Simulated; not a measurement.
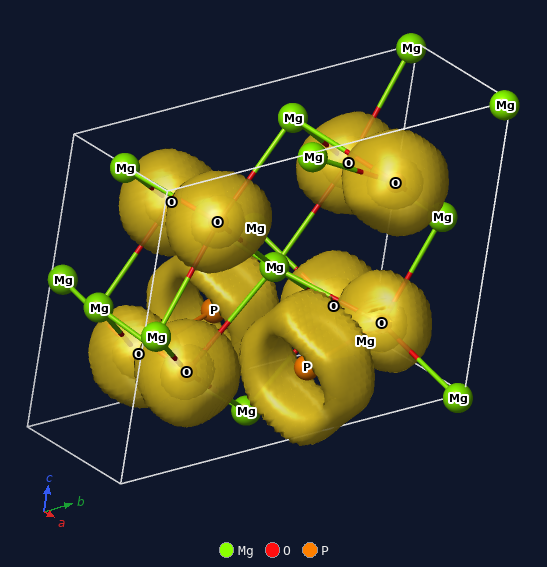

Mg$_{8}$PO$_{8}$ (cell with a defect). Isosurface of the electron localisation function at 0.75 (yellow), seen slightly off an axis. Only the valence region is drawn (cores and ρ < 0.01 e/Å³ removed). Sticks mark near contacts.

PAW files of the earlier set (soft_1); spin-polarised.

Method: DFT PBE, scalar-relativistic, plane waves, PAW.

In a PAW calculation such maps are meaningful between the atoms, not at the nuclei.

> Describe the localisation domains.

At this value the surface marks out eight regions wrapped around O (the valence shell of each) and one region wrapped around P (its valence shell), counted in one cell of 17 atoms. Regions shared between cells count once.

Values along some short contacts:
P–O (1.78 Å): the ELF peaks at about 0.80 between the atoms. Mg–O (1.84 Å): the ELF peaks at about 0.80 in the valence shell of O, 0.6 Å from its nucleus, and is about 0.35 at the midpoint; a closed-shell, largely ionic contact.

Timing: the PBE relaxation behind this (17 atoms in its input) took 2.5 min (wall time) on 2 threads of Arm Neoverse V2, with a peak memory of 0.53 GiB. The host was shared, and the program was a development build.
